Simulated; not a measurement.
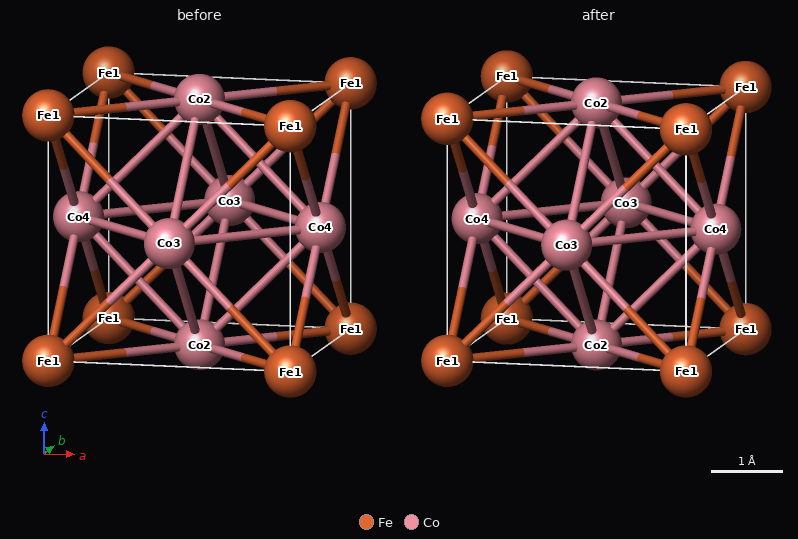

The structure of solid FeCo₃ (set up in Pm-3m) before (left) and after (right) a relaxation, at one scale.

Style: ball-and-stick. Shown: the cell of the calculation, slightly off an axis.

The calculation used DFT PBEsol, scalar-relativistic, plane waves, PAW. Settings: plane-wave cutoff 420 eV; k-point mesh 12 × 12 × 12; occupations gaussian; smearing width 0.1 eV; collinear spin; cell and atoms relaxed; force threshold 0.005 eV/Å; at most 80 steps.

Describe what moved and what it gained.

No atom moves by more than 0.005 Å relative to the cell. Cell: a = b = c 3.536 → 3.488 Å (−1.4 %). Volume −4.0 %. Some distances before and after: Fe1–Co2 2.500 → 2.466 Å, Co2–Co3 2.500 → 2.466 Å. The space group stays Pm-3m (No. 221). The energy falls by 49.4 meV per cell of the calculation in 4 accepted moves (6 points after the start). All forces vanish by symmetry, so only the cell relaxes. The pressure goes from −8.48 to 0.00 GPa. At 2 points the geometry stayed and the basis and grid were re-selected for the new cell (energy shift of 1.6 meV per cell of the calculation at most each time).

Time and hardware: a run of the PBEsol cell relaxation behind this (4 atoms in its input) took 2.1 min of wall time on one thread of AMD EPYC 7R13 (Zen 3), with a peak memory of 0.62 GiB. The host was shared, so the time is rough. The program was a development build.
